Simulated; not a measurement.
AlCu and related structures: several calculations on one system

**1. Relaxation**

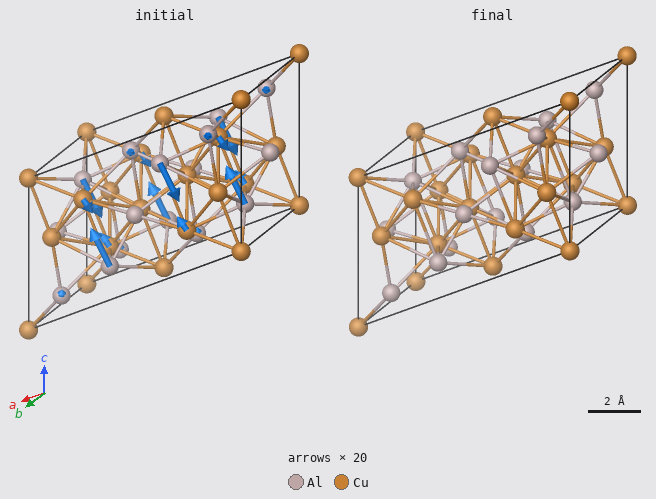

The structure of solid AlCu (set up in C2/m) (coarse preliminary run) before (left) and after (right) a relaxation, at one scale. The blue arrows give the displacements (the part carried along by the change of the cell is left out), 20 times their true length.

Style: ball-and-stick. Shown: the conventional cell (2 times the calculation's cell), from a free direction. Lengths and directions refer to the drawn axes.

All numbers below come from DFT PBEsol, scalar-relativistic, plane waves, PAW.

The input:
```yaml
crystal:
  lattice:
    - [6.0326693261, -2.0525, 0.0]
    - [6.0326693261, 2.0525, 0.0]
    - [-3.9605040429, 0.0, 5.6660371475]
  atoms:
    - { symbol: Al, position: [0.5, 0.5, 0.5] }
    - { symbol: Al, position: [0.155, 0.155, 0.853] }
    - { symbol: Al, position: [0.845, 0.845, 0.147] }
    - { symbol: Al, position: [0.382, 0.382, 0.777] }
    - { symbol: Al, position: [0.618, 0.618, 0.223] }
    - { symbol: Cu, position: [0.0, 0.0, 0.0] }
    - { symbol: Cu, position: [0.256, 0.256, 0.272] }
    - { symbol: Cu, position: [0.744, 0.744, 0.728] }
    - { symbol: Cu, position: [0.109, 0.109, 0.446] }
    - { symbol: Cu, position: [0.891, 0.891, 0.554] }
basis:
  ecutwfc: 420
kpoints:
  mp_grid: { grid: [6, 6, 6] }
hamiltonian:
  xc: pbesol
scf:
  occupations: { method: gaussian, width: 0.1 }
output:
  forces: true
  stress: true
  eigenvalues: true
relax:
  adjacent_minimum: "off"
  f_tol: 0.05
  max_steps: 80
  cell: { stress_tol: 0.5 }
```

Launched with:
```bash
dft run input.yaml --threads 1 --pin off --max-ram 2560MiB --backend cpu --events-out ev --progress --plain --runs-dir out
```

Summarise the run.

The largest moves relative to the cell, 0.085 Å, are those of Al4 and Al5. Al4 goes along [−1 0 −3]. Largest moves by element: Al 0.085 Å, Cu 0.034 Å. Cell: a 12.065 → 11.949 Å (−1.0 %), b 4.105 → 4.053 Å (−1.3 %), c 6.913 → 6.805 Å (−1.6 %), β 125.0° → 124.5°. Volume −3.2 %. Near-neighbour distances that change, for instance: Al4–Cu7 2.901 → 2.749 Å, Al4–Al5 2.749 → 2.887 Å, Al4–Cu10 2.606 → 2.530 Å, Al4–Cu9 2.729 → 2.663 Å. The space group stays C2/m (No. 12). Over 2 accepted moves (3 points after the start) the energy falls by 12.6 meV per atom. The largest force component goes from 0.63 to 0.025 eV/Å. Pressure: −3.51 GPa at the start and 0.21 GPa at the end. At 1 point the geometry stayed and the basis and grid were re-selected for the new cell (energy shift of 0.2 meV per atom at most each time). The run took 5.2 min on 1 thread of Intel(R) Xeon(R) Processor @ 2.50GHz (Skylake/Cascade Lake) (shared host), peak memory 0.76 GiB.

**2. Relaxation**

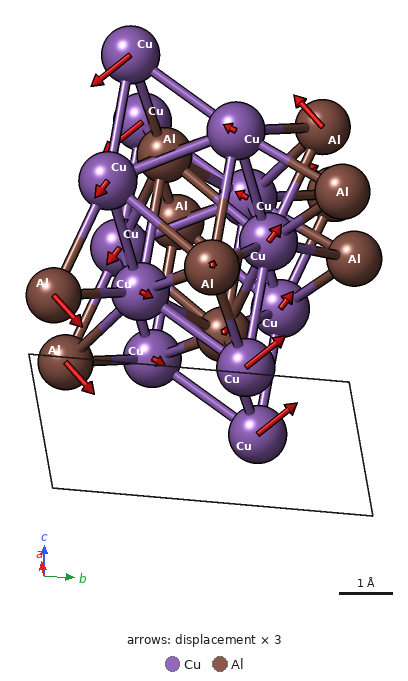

A relaxation of a slab of composition Al5Cu6 (cut from the C2/m phase). The starting structure is drawn; red arrows show the displacements, 3 times their true length.

The picture is a ball-and-stick view of the 2 × 1 repeat of the cell, outlined in the plane, without the vacuum, seen from a free direction.

Case: (0 0 1) slab, atoms relaxed. The slab is the (0 0 1) face of AlCu.

Method: DFT PBEsol, scalar-relativistic, plane waves, PAW. Settings: plane-wave cutoff 420 eV; k-point mesh 9 × 6 × 1; occupations gaussian; smearing width 0.1 eV; no spin polarisation; dipole correction; atoms relaxed in a fixed cell; force threshold 0.02 eV/Å; at most 60 steps.

**What did the optimiser do to the structure, and how much energy did it gain?**

After 5 geometry steps the energy has fallen by 0.310 eV per cell of the calculation. Largest force component: 0.67 eV/Å at the start, 0.0054 eV/Å at the end. The largest moves, 0.33 Å, are those of Cu atoms. Largest moves by element: Cu 0.33 Å, Al 0.29 Å. The lattice vectors keep their values. Among the contacts that change: Al–Cu 2.608 → 2.911 Å, Al–Cu 2.575 → 2.400 Å, Cu–Cu 2.542 → 2.428 Å, Al–Cu 2.377 → 2.474 Å. Among the angles between lasting bonds that change: Cu–Cu–Al 123.2° → 139.5°, Cu–Al–Cu 133.4° → 117.3°, Cu–Cu–Al 61.3° → 74.1°.

**3. A change**

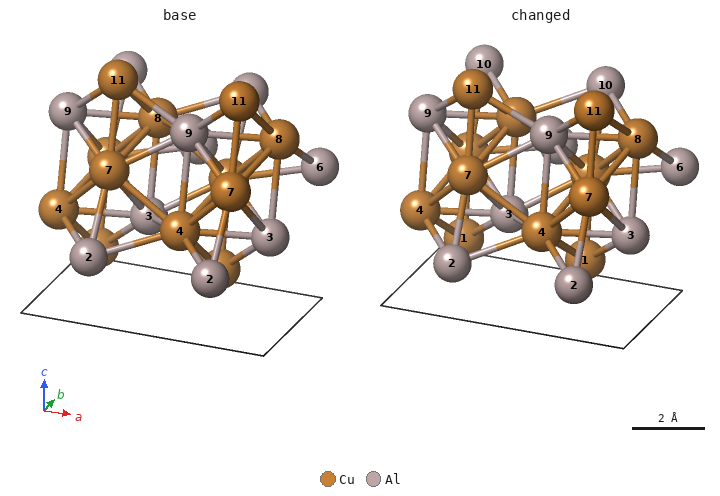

Left: a (0 0 1) slab of AlCu as cut from the relaxed bulk. Right: the same structure after one change, at the same scale. The picture is a ball-and-stick view of the 2 × 1 repeat of the cell, outlined in the plane, without the vacuum, seen slightly off an axis.

Level of theory: DFT PBEsol, scalar-relativistic, plane waves, PAW. (plane-wave cutoff 420 eV; occupations gaussian; smearing width 0.1 eV; no spin polarisation) The k-mesh is chosen for each cell (9×6×6, 9×6×1).

The atoms of the slab are relaxed at the bulk's in-plane cell.

Q: How do the computed properties respond?

A: The slab isn't stoichiometric; relaxing it gains 0.104 J/m². The top spacing, between the Cu and Al planes, goes from 0.84 to 0.40 Å (−51.8 %), the bottom one (Cu to Al) from 0.84 to 0.40 Å (−51.8 %). The cell doesn't change. The largest moves relative to the layer's centre, 0.33 Å, are those of Cu atoms. Largest moves by element: Cu 0.33 Å, Al 0.29 Å. Some distances before and after: Al–Cu 2.608 → 2.911 Å, Al–Cu 2.575 → 2.400 Å, Cu–Cu 2.539 → 2.428 to 2.532 Å, Al–Cu 2.377 → 2.474 Å.
